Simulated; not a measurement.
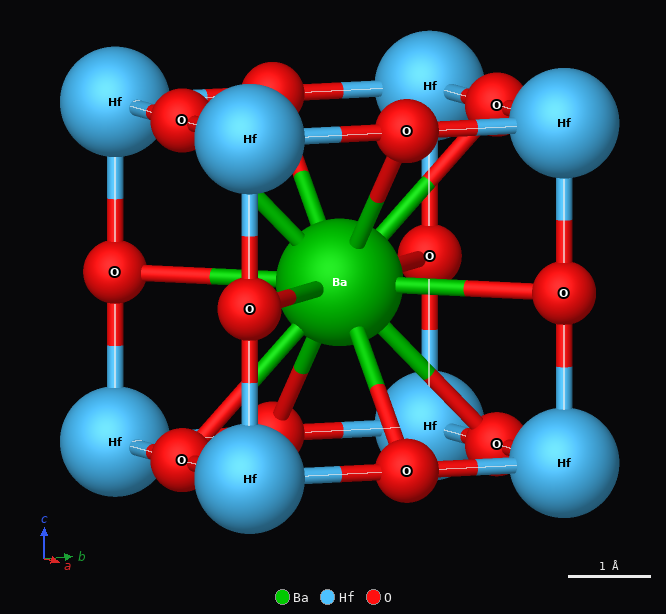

The figure gives a ball-and-stick picture of the atoms, viewed slightly off an axis. Atoms at the boundary of the conventional unit cell (the box) are drawn once for each face, edge or corner they touch.

Edges and angles: a = 4.177 Å, b = 4.177 Å, c = 4.177 Å, α = 90.00°, β = 90.00°, γ = 90.00°.

Sticks join Ba–O up to 3.65 Å, Hf–O up to 2.63 Å (cut-off distances).

> Work out the formula from the picture.

BaHfO$_{3}$. The cell holds 1 Ba, 1 Hf, 3 O, counting shared atoms by their share.

> What space-group symmetry does the structure have?

Pm-3m (No. 221), with Ba on 1b, Hf on 1a and O on 3d.

> Which prototype does it follow?

Cubic perovskite.

> Describe the connectivity.

The bonds build a three-dimensional framework.

The structure was taken from a structure listed in the Materials Project. Earlier steps of the study may have refined or changed the cell and positions. It was run through an electronic-structure code as a DFT input.

Cost: the PBE band structure behind this (5 atoms in its input) took 2.5 s on 2 threads of AMD EPYC 7R13 (Zen 3), with a peak memory of 0.52 GiB. The host was shared, and the program was a development build.
